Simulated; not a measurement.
## TiCo3: one change and its effect

System: TiCo3 (Pm-3m, 4 atoms in the cell).
Method of run 1: DFT HSE06 with 5% exact exchange, scalar-relativistic, plane waves, PAW, spin-polarised.

The structure derives from an entry of the Crystallography Open Database. Text and figures count atoms from 1; the logs count them from 0 in places.

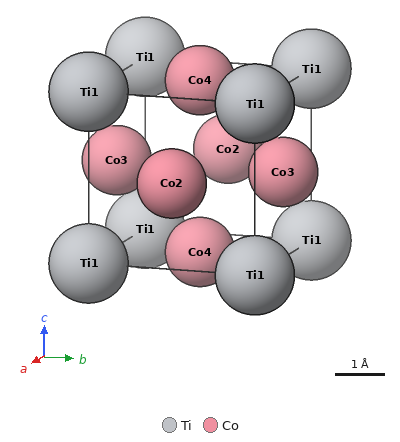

**Figure 1.** The structure (spheres-only view of the cell of the calculation, seen slightly off an axis; atoms are numbered from 1 in the order of the input). An atom can appear more than once, as a periodic image.

**Input, run 1**
```yaml
crystal:
  lattice:
    - [3.614, 0.0, 0.0]
    - [0.0, 3.614, 0.0]
    - [0.0, 0.0, 3.614]
  atoms:
    - { symbol: Ti, position: [0.0, 0.0, 0.0], spin: -0.42 }
    - { symbol: Co, position: [0.0, 0.5, 0.5], spin: 1.21 }
    - { symbol: Co, position: [0.5, 0.0, 0.5], spin: 1.21 }
    - { symbol: Co, position: [0.5, 0.5, 0.0], spin: 1.21 }
basis:
  ecutwfc: 420
kpoints:
  mp_grid: { grid: [6, 6, 6] }
hamiltonian:
  xc: { preset: hse06, exx: 0.05 }
scf:
  occupations: { method: gaussian, width: 0.1 }
output:
  forces: true
  stress: true
  eigenvalues: true
  populations: true
magnetization:
  spin_polarized: true
```

Launched with:
```bash
dft run input.yaml --threads 1 --pin off --max-ram 2560MiB --backend cpu --events-out ev --progress --plain --runs-dir out
```

Hardware: 1 thread of Intel Xeon (Granite Rapids), 192 GiB of memory available, shared host.

**Output, shortened to warnings, some set-up lines, iterations and results (run 1)**
```
Warning: output.stress: scf.convergence.dr2_threshold = 1e-7 eV (the SCF's general default) is looser than the 4e-10 eV advised for a printed stress (1e-10 eV for each atom of the cell: 4). What an SCF threshold leaves in a stress goes as its square root, and in the free energy as the threshold itself, and one threshold admits the most on a small cell: of the crystals measured, under no hybrid …
Warning: output.stress: scf.exx.energy_threshold = 1e-6 eV is looser than the 4e-8 eV advised for a stress under a hybrid functional (1e-8 eV for each atom of the cell: 4). Every SCF of the exchange loop can meet its threshold on dr2 while the loop round them stops early: no threshold on dr2 bounds what that leaves in the stress. Set scf.exx.energy_threshold to 4e-8 eV or tighter. The threshold …
Basis set: ecut = 420 eV, 925 PW (Γ), exchange–correlation on 50×50×50 points (8 copies of the dense FFT grid, shifted against one another)
Symmetry: 48 space group operations
k-points: 20 of 216
Initial density: superposition of atomic densities (chi_scale 0.1, normalization cell)
[...]
SCF iter   1: F=—  HF=-17879.967717 eV  |F-HF|=—  |Δ(HF+E_count)|=         —  Δρ=6.11e-2 (↑3.26e-2 ↓6.11e-2)  dr2=5.53e0  dr2_m=1.71e-1  M=2.673 μB ∫|m|=3.182 μB  β_m=0.30  …
SCF iter   2: F=—  HF=-17879.372098 eV  |F-HF|=—  |Δ(HF+E_count)|=   5.96e-1  Δρ=3.43e-2 (↑3.04e-2 ↓3.43e-2)  dr2=9.89e-1  dr2_m=5.48e-2  M=2.558 μB ∫|m|=3.401 μB  β_m=0.30  …
SCF iter   3: F=—  HF=-17879.219026 eV  |F-HF|=—  |Δ(HF+E_count)|=   1.53e-1  Δρ=1.94e-2 (↑1.16e-2 ↓1.94e-2)  dr2=4.30e-1  dr2_m=3.04e-2  M=2.619 μB ∫|m|=3.475 μB  β_m=0.30  …
SCF iter   4: F=—  HF=-17879.162554 eV  |F-HF|=—  |Δ(HF+E_count)|=   5.65e-2  Δρ=1.28e-2 (↑9.35e-3 ↓1.28e-2)  dr2=9.12e-2  dr2_m=2.80e-2  M=2.635 μB ∫|m|=3.644 μB  β_m=1.00  …
SCF iter   5: F=—  HF=-17879.216290 eV  |F-HF|=—  |Δ(HF+E_count)|=   5.37e-2  Δρ=1.22e-2 (↑1.06e-2 ↓1.22e-2)  dr2=3.28e-1  dr2_m=3.39e-3  M=2.652 μB ∫|m|=3.682 μB  β_m=0.30  …
[... 27 lines ...]
SCF iter   3: F=—  HF=-17877.463580 eV  |F-HF|=—  |Δ(HF+E_count)|=   2.60e-7  Δρ=2.87e-5 (↑2.87e-5 ↓2.24e-5)  dr2=8.51e-7  dr2_m=3.16e-8  M=2.741 μB ∫|m|=4.623 μB  β_m=0.58  …
SCF iter   4: F=—  HF=-17877.463580 eV  |F-HF|=—  |Δ(HF+E_count)|=   7.06e-8  Δρ=1.58e-5 (↑2.44e-6 ↓1.58e-5)  dr2=8.11e-8  dr2_m=2.62e-8  M=2.741 μB ∫|m|=4.623 μB  β_m=0.54  …
SCF iter   5: F=—  HF=-17877.463580 eV  |F-HF|=—  |Δ(HF+E_count)|=   7.69e-9  Δρ=7.90e-6 (↑4.44e-6 ↓7.90e-6)  dr2=1.03e-8  dr2_m=1.09e-8  M=2.741 μB ∫|m|=4.623 μB  β_m=0.77  …
SCF iter   6: F=-17877.463580 eV  HF=-17877.463580 eV  |F-HF|=2.55e-10  |Δ(HF+E_count)|=   1.82e-9  Δρ=1.72e-6 (↑1.72e-6 ↓1.53e-6)  dr2=8.93e-10  dr2_m=7.83e-10  M=2.741 μB …
SCF 3 converged in 6 iterations: F = -17877.463580 eV  dr2 = 8.93e-10
  Residual-converged pass: ⟨swp⟩=3.0  Hψ=3056  notcnv=0  max |occ|·‖R‖ = 2.4e-6 eV (tolerance 2.4e-6 eV)  dr2=9.16e-10  dr2_m=7.93e-10  dr2_onsite=1.01e-9  max |Δocc| = 8.4e-12
hybrid outer 2: dexx = +1.420e-7 eV, tail = 5.91e-9 eV, Δε = 1.17e-3 eV (about 3.81e-5 eV left of the loop's levels)
this state was not tested for a lower state beside it, because the functional holds exact exchange (a hybrid, or Hartree-Fock), whose exchange loop this test does not read (fock_operator); the stability check (scf.self_checks: high) cannot read this state: a pseudopotential is PAW: the check reads …
hybrid SCF converged: 2 outer / 15 inner (+19 warm-up), last move |dexx| = 1.42e-7 eV, tail = 5.91e-9 eV
Magnetization: 2.7407 μB (32.8704 up, 30.1296 down)
Absolute magnetization: 4.6248 μB (∫|ρ↑−ρ↓|, with the PAW one-centre terms)
Spin contamination: 0.2998 ħ² per cell (⟨S²⟩ above its minimum at these occupations)
Per-site moments (μB) at R_I (Å): [(-0.5336362388820286, 1.0541371117233753), (1.216178076780337, 1.0541371117233753), (1.2161780767803378, 1.0541371117233753), (1.2161780767803354, 1.0541371117233753)]
Free energy (F): -17877.463580 eV
Frozen-core exchange: fock
Harris-Foulkes:  -17877.463580 eV  (|F-HF|=2.55e-10)
Internal energy: -17877.446901 eV  (E = F + TS)
E sigma→0 (E₀):  -17877.455240 eV
Entropy (-TS):   -0.016678 eV (-4.170 meV/atom)
Fermi energy:    17.787773 eV
--- Per-component energies (eV) ---
  E_band       = -911.911213
  E_kinetic    = 1640.819664
  E_local      = -9636.896533  (includes V_loc(G=0)·N_el)
  E_nonlocal   = 1369.790663
  E_hartree    = 4067.171980
  E_xc         = -553.225705
  E_vxc        = -709.374143  (∫ρ·V_xc dr)
  E_exx        = -57.848473  (= α·E_x^exact, valence–valence)
  E_paw        = -5559.681343  (= ΣΔE_a)
  E_vpaw       = -1594.901084  (= ΣTr[D̂ρ^β])
  E_aug_tail   = 0.000376  (compensation charges beyond the density's cutoff)
  E_ewald      = -9147.413523
  E_core_change = -0.164006  (= ΣΔE_core)
  E_smearing   = -0.016678  (= −TS)
  E_closure    = -0.000000  (closes the sum)
  Σ components = -17877.463580   (vs F -17877.463580, Δ=3.64e-12)
--- Forces (eV/Å), atoms counted from 1 ---
  atom   1  Ti    -0.00000000    -0.00000000     0.00000000
  atom   2  Co     0.00000000     0.00000000    -0.00000000
  atom   3  Co     0.00000000    -0.00000000     0.00000000
  atom   4  Co    -0.00000000    -0.00000000     0.00000000
  max |Σ_I F_I| component: 1.47e-28 eV/Å
--- Stress (GPa, compression-positive) ---
       -2.264310       0.000000      -0.000000
       -0.000000      -2.264310       0.000000
        0.000000       0.000000      -2.264310
  P = ⅓ Tr σ = -2.2643 GPa (-22.643 kbar)
--- Löwdin populations: 4 sites ---
[...]
```

Run 2 used a changed input.

**The two runs side by side**

```csv
quantity,run 1,run 2
outcome,converged,converged
free energy per atom (eV),−4469.3659,−4466.9526
"energy per atom, smearing taken to zero (eV)",−4469.3638,−4466.9518
gap on the mesh (eV),0.00,0.00
net moment of the cell (μB),2.74,2.74
absolute moment of the cell (μB),4.62,7.50
pressure (GPa),−2.26,13.85
largest force (eV/Å),0.000,0.000
SCF iterations,34,67
irreducible k-points,20,20
plane waves at Γ,925,925
wall time (shared host),2.2 min,3.1 min
```

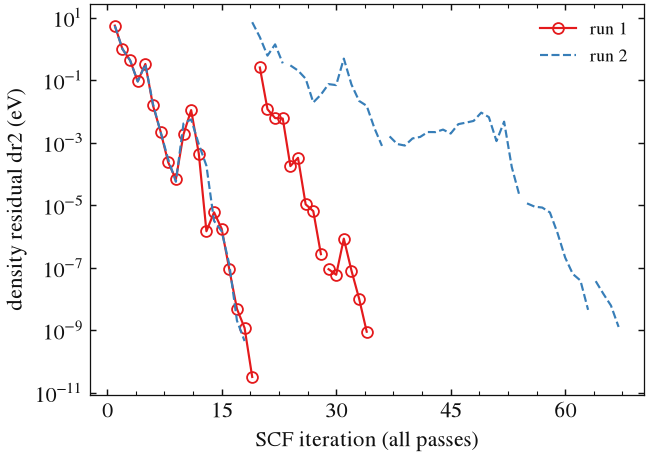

**Figure 2.** Convergence of the two runs: density residual dr2 against the SCF iteration. A break in a curve parts two SCF passes. Run 1 takes 34 iterations in all, and run 2 takes 67.

Which change of the input explains these differences?

The change (lines with − go, lines with + come):
```diff
-  xc: { preset: hse06, exx: 0.05 }
+  xc: { preset: hse06, exx: 0.5 }
```

The total energies belong to different methods, so their difference says nothing on which is more stable or more accurate. The pressure goes from −2.26 to 13.85 GPa. The SCF takes 67 iterations against 34.

**Output, shortened to warnings, some set-up lines, iterations and results (run 2)**
```
Warning: output.stress: scf.convergence.dr2_threshold = 1e-7 eV (the SCF's general default) is looser than the 4e-10 eV advised for a printed stress (1e-10 eV for each atom of the cell: 4). What an SCF threshold leaves in a stress goes as its square root, and in the free energy as the threshold itself, and one threshold admits the most on a small cell: of the crystals measured, under no hybrid …
Warning: output.stress: scf.exx.energy_threshold = 1e-6 eV is looser than the 4e-8 eV advised for a stress under a hybrid functional (1e-8 eV for each atom of the cell: 4). Every SCF of the exchange loop can meet its threshold on dr2 while the loop round them stops early: no threshold on dr2 bounds what that leaves in the stress. Set scf.exx.energy_threshold to 4e-8 eV or tighter. The threshold …
Basis set: ecut = 420 eV, 925 PW (Γ), exchange–correlation on 50×50×50 points (8 copies of the dense FFT grid, shifted against one another)
Symmetry: 48 space group operations
k-points: 20 of 216
Initial density: superposition of atomic densities (chi_scale 0.1, normalization cell)
[...]
SCF iter   1: F=—  HF=-17879.979821 eV  |F-HF|=—  |Δ(HF+E_count)|=         —  Δρ=6.06e-2 (↑3.22e-2 ↓6.06e-2)  dr2=5.44e0  dr2_m=1.71e-1  M=2.669 μB ∫|m|=3.184 μB  β_m=0.30  …
SCF iter   2: F=—  HF=-17879.380858 eV  |F-HF|=—  |Δ(HF+E_count)|=   5.99e-1  Δρ=3.42e-2 (↑3.00e-2 ↓3.42e-2)  dr2=9.91e-1  dr2_m=5.52e-2  M=2.559 μB ∫|m|=3.398 μB  β_m=0.30  …
SCF iter   3: F=—  HF=-17879.224911 eV  |F-HF|=—  |Δ(HF+E_count)|=   1.56e-1  Δρ=1.94e-2 (↑1.16e-2 ↓1.94e-2)  dr2=4.29e-1  dr2_m=3.02e-2  M=2.618 μB ∫|m|=3.473 μB  β_m=0.30  …
SCF iter   4: F=—  HF=-17879.168512 eV  |F-HF|=—  |Δ(HF+E_count)|=   5.64e-2  Δρ=1.28e-2 (↑9.33e-3 ↓1.28e-2)  dr2=8.96e-2  dr2_m=2.77e-2  M=2.634 μB ∫|m|=3.642 μB  β_m=1.00  …
SCF iter   5: F=—  HF=-17879.221808 eV  |F-HF|=—  |Δ(HF+E_count)|=   5.33e-2  Δρ=1.21e-2 (↑1.06e-2 ↓1.21e-2)  dr2=3.23e-1  dr2_m=3.37e-3  M=2.652 μB ∫|m|=3.681 μB  β_m=0.30  …
[... 63 lines ...]
SCF iter   1: F=—  HF=-17867.810301 eV  |F-HF|=—  |Δ(HF+E_count)|=         —  Δρ=7.61e-6 (↑7.06e-6 ↓7.61e-6)  dr2=3.70e-8  dr2_m=6.73e-9  M=2.741 μB ∫|m|=7.497 μB  β_m=0.30  …
SCF iter   2: F=—  HF=-17867.810301 eV  |F-HF|=—  |Δ(HF+E_count)|=   8.06e-8  Δρ=7.18e-6 (↑4.28e-6 ↓7.18e-6)  dr2=1.46e-8  dr2_m=5.76e-9  M=2.741 μB ∫|m|=7.497 μB  β_m=0.48  …
SCF iter   3: F=—  HF=-17867.810301 eV  |F-HF|=—  |Δ(HF+E_count)|=   1.54e-8  Δρ=3.93e-6 (↑2.31e-6 ↓3.93e-6)  dr2=6.13e-9  dr2_m=1.46e-9  M=2.741 μB ∫|m|=7.497 μB  β_m=0.68  …
SCF iter   4: F=-17867.810301 eV  HF=-17867.810301 eV  |F-HF|=8.11e-10  |Δ(HF+E_count)|=  8.59e-10  Δρ=2.18e-6 (↑1.07e-6 ↓2.18e-6)  dr2=1.27e-9  dr2_m=3.57e-10  M=2.741 μB …
SCF 6 converged in 4 iterations: F = -17867.810301 eV  dr2 = 1.27e-9
  Residual-converged pass: ⟨swp⟩=2.8  Hψ=2849  notcnv=0  max |occ|·‖R‖ = 1.8e-6 eV (tolerance 1.8e-6 eV)  dr2=1.27e-9  dr2_m=3.60e-10  dr2_onsite=7.74e-10  max |Δocc| = 3.6e-12
hybrid outer 5: dexx = +1.229e-7 eV, tail = 2.34e-8 eV, Δε = 6.09e-4 eV (about 2.33e-4 eV left of the loop's levels), ΔF = 8.84e-29 eV/Å (tail 8.39e-29)
at 8 of the mixer's solves, all of them in the SCFs whose states led to this one, it left a direction of its history that read negative out of its fit and stepped the other way along it
this state was not tested for a lower state beside it, because the functional holds exact exchange (a hybrid, or Hartree-Fock), whose exchange loop this test does not read (fock_operator); the stability check (scf.self_checks: high) cannot read this state: a pseudopotential is PAW: the check reads …
hybrid SCF converged: 5 outer / 49 inner (+18 warm-up), last move |dexx| = 1.23e-7 eV, tail = 2.34e-8 eV
Magnetization: 2.7407 μB (32.8704 up, 30.1296 down)
Absolute magnetization: 7.5006 μB (∫|ρ↑−ρ↓|, with the PAW one-centre terms)
Spin contamination: 1.9634 ħ² per cell (⟨S²⟩ above its minimum at these occupations)
Per-site moments (μB) at R_I (Å): [(-1.2490798144428563, 1.0541371117233753), (1.6614493099177974, 1.0541371117233753), (1.6614493099177976, 1.0541371117233753), (1.6614493099177978, 1.0541371117233753)]
Free energy (F): -17867.810301 eV
Frozen-core exchange: fock
Harris-Foulkes:  -17867.810301 eV  (|F-HF|=8.11e-10)
Internal energy: -17867.803726 eV  (E = F + TS)
E sigma→0 (E₀):  -17867.807013 eV
Entropy (-TS):   -0.006575 eV (-1.644 meV/atom)
Fermi energy:    18.216873 eV
--- Per-component energies (eV) ---
  E_band       = -1224.673215
  E_kinetic    = 1646.462027
  E_local      = -9703.830407  (includes V_loc(G=0)·N_el)
  E_nonlocal   = 1410.776772
  E_hartree    = 4121.981555
  E_xc         = -340.961171
  E_vxc        = -428.155177  (∫ρ·V_xc dr)
  E_exx        = -592.621990  (= α·E_x^exact, valence–valence)
  E_paw        = -5260.633117  (= ΣΔE_a)
  E_vpaw       = -1208.647753  (= ΣTr[D̂ρ^β])
  E_aug_tail   = 0.000333  (compensation charges beyond the density's cutoff)
  E_ewald      = -9147.413523
  E_core_change = -1.564204  (= ΣΔE_core)
  E_smearing   = -0.006575  (= −TS)
  E_closure    = -0.000000  (closes the sum)
  Σ components = -17867.810301   (vs F -17867.810301, Δ=0.00e0)
--- Forces (eV/Å), atoms counted from 1 ---
  atom   1  Ti    -0.00000000    -0.00000000     0.00000000
  atom   2  Co     0.00000000     0.00000000    -0.00000000
  atom   3  Co     0.00000000    -0.00000000    -0.00000000
  atom   4  Co     0.00000000    -0.00000000     0.00000000
  max |Σ_I F_I| component: 2.28e-28 eV/Å
--- Stress (GPa, compression-positive) ---
[...]
```

For both runs: The electronic state found may not be the lowest one. Warnings: the state was not tested for a lower one; the exchange loop's threshold is looser than advised for the stress; the SCF threshold is looser than advised for the printed stress. For run 2: The cell is under a pressure of 13.8 GPa at this level, so it is not at its equilibrium volume.
